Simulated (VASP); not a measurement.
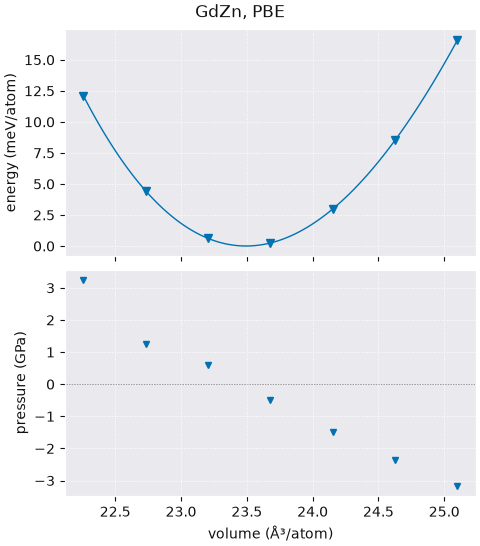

Energy and pressure against volume for GdZn, space group Pm-3m (No. 221).

A third-order Birch–Murnaghan fit gives V0 = 23.49 Å³/atom, B0 = 54.3 GPa and B′ = 4.2. The energy is 12.10 meV/atom at volume 22.26 Å³/atom and 16.61 meV/atom at 25.10 Å³/atom; the lowest computed point is at volume 23.68 Å³/atom (0.25 meV/atom). The pressure falls from 3.25 GPa at volume 22.26 Å³/atom to −3.17 GPa at 25.10 Å³/atom, and changes sign near 23.47 Å³/atom.

How it was computed, with VASP 6.6.1: plane-wave DFT, collinear spins; energies at scaled volumes of the given cell, shape and fractions fixed, counted from the fit's minimum, third-order Birch-Murnaghan fit. Level: PBE, collinear spin.

| setting | value |
| --- | --- |
| k mesh | 7×7×7 |
| occupations | Fermi–Dirac |
| smearing width | 0.05 eV |
| potentials | VASP PAW PBE potentials, recommended |
| wave cutoff | 520 eV |

Starting cell:
```
CELL_PARAMETERS angstrom
3.61800 0.00000 0.00000
0.00000 3.61800 0.00000
0.00000 0.00000 3.61800
ATOMIC_POSITIONS crystal
Gd 0.00000 0.00000 0.00000
Zn 0.50000 0.50000 0.50000
```

Wall time of the runs with 2 atoms in the input: PBE single point, 82 s; PBE equation of state (7 runs), 68 s to 11 min each. They ran on one MPI rank of Intel Xeon Platinum 8559C (Emerald Rapids). Launch command: `mpirun -np 1 vasp_std > vasp.out`. The times give a sense of scale, and aren't a controlled comparison. The hosts were shared with other jobs.
